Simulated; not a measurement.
The coordinates of a crystal:

```
Ge Sb Te
1.0
     4.20696    0.00000    0.00000
    -2.10348    3.64333    0.00000
     0.00000    0.00000   29.61439
Ge Sb Te
3 3 9
Direct
  0.33333 0.66667 0.26449
  0.00000 0.00000 0.59782
  0.66667 0.33333 0.93116
  0.33333 0.66667 0.06437
  0.00000 0.00000 0.39770
  0.66667 0.33333 0.73103
  0.66667 0.33333 0.33169
  0.66667 0.33333 0.12591
  0.00000 0.00000 0.21354
  0.33333 0.66667 0.66503
  0.33333 0.66667 0.45924
  0.66667 0.33333 0.54688
  0.00000 0.00000 0.99836
  0.00000 0.00000 0.79258
  0.33333 0.66667 0.88021
```

Work out the structure from the coordinates.

Chemical formula GeSbTe3. Space group R3m (No. 160), lattice rhombohedral (trigonal R). It has 15 atoms to the cell (3 Ge, 3 Sb, 9 Te). Each Ge has six Te in a distorted octahedral arrangement at 2.86 to 3.14 Å. Sb is coordinated by six Te in an octahedral arrangement at 3.04 to 3.12 Å. Te takes three kinds of site: 3a with three Ge and three Sb in a distorted octahedral arrangement (3.14 Å to Ge, 3.12 Å to Sb); 3a with three Sb in a trigonal pyramidal arrangement at 3.04 Å; 3a with three Ge in a trigonal pyramidal arrangement at 2.86 Å. The contacts within bonding distance build GeSbTe3 layers parallel to (001).

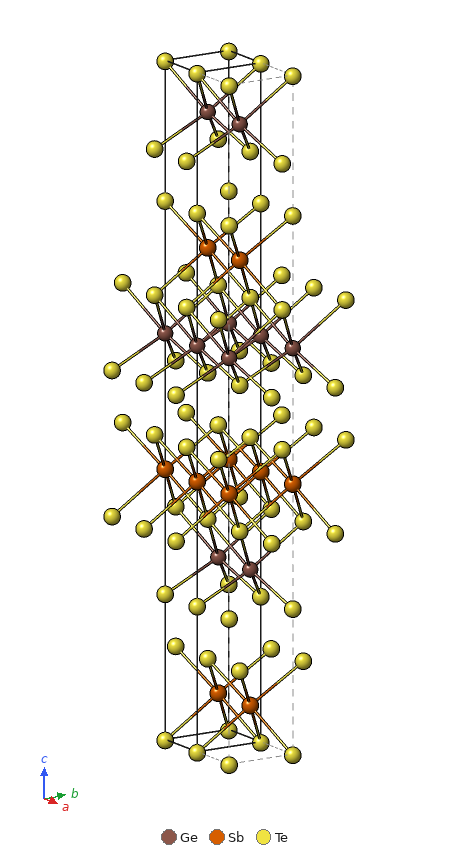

Drawn in the ball-and-stick manner and seen slightly off an axis. The solid frame is a single conventional unit cell within a 2×1×1 block. Some neighbours outside the box are added.

The initial geometry was a structure listed in the Materials Project. Earlier steps of the study, as a rule a relaxation of our own, may have changed the cell and positions, so they can lie some per cent off the listed ones. It went into a calculation with the program.

Timing: a run of the PBEsol single point behind this (5 atoms in its input) took 6 s (wall time) on one thread of AMD EPYC 9R45 (Zen 5), with a peak memory of 0.54 GiB. The command was `dft run input.yaml --threads 1 --pin off --max-ram 2560MiB --backend cpu --events-out ev --progress --plain --runs-dir out`. The host was shared with other jobs. The program was a development build.
